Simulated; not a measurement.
The input:

```
crystal:
  lattice:
    - [3.3435339187, 0.0, 0.0]
    - [-1.6717669593, 2.9534970182, 0.0]
    - [0.0, 0.0, 32.1803051422]
  atoms:
    - { symbol: S, position: [0.6666666667, 0.3333333333, 0.4520651206] }
    - { symbol: Ta, position: [0.0, 0.0, 0.5] }
    - { symbol: S, position: [0.3333333333, 0.6666666667, 0.5479348794] }
  periodic: [true, true, false]
basis:
  ecutwfc: 420
kpoints:
  mp_grid: { grid: [15, 15, 1] }
  band_path:
    path:
      - [0, 0, 0]
      - [0.5, 0, 0]
      - [0.333333333333, 0.333333333333, 0]
      - [0, 0, 0]
    npoints: 8
hamiltonian:
  xc: pbe
  dispersion: d3bj
scf:
  occupations: { method: gaussian, width: 0.1 }
output:
  forces: true
  stress: true
  eigenvalues: true
relax:
  adjacent_minimum: "off"
  f_tol: 0.01
  max_steps: 40
```

What does the potential across the slab give for the work function?

The work function is 5.09 eV, the same on both faces. The two vacuum levels agree, so the slab has no net dipole along its normal. The outermost atoms are 3.1 Å apart, which leaves 29.1 Å of vacuum in a cell 32.2 Å high.

Spin-orbit coupling is left out, which matters for Ta.

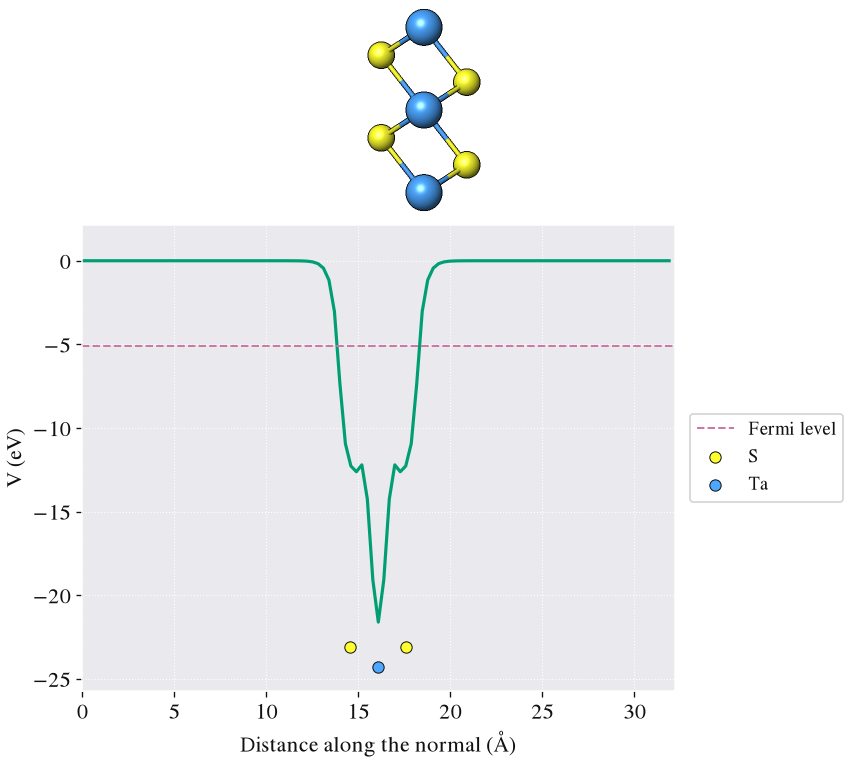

Plane-averaged electrostatic potential energy of an electron across the slab; circles at the bottom mark the heights of the atoms (positions after relaxation). The structure is drawn too.

The PBE+D3(BJ) relaxation behind this (3 atoms in its input) took 70 s on one thread (processor not recorded). The program was a development build.
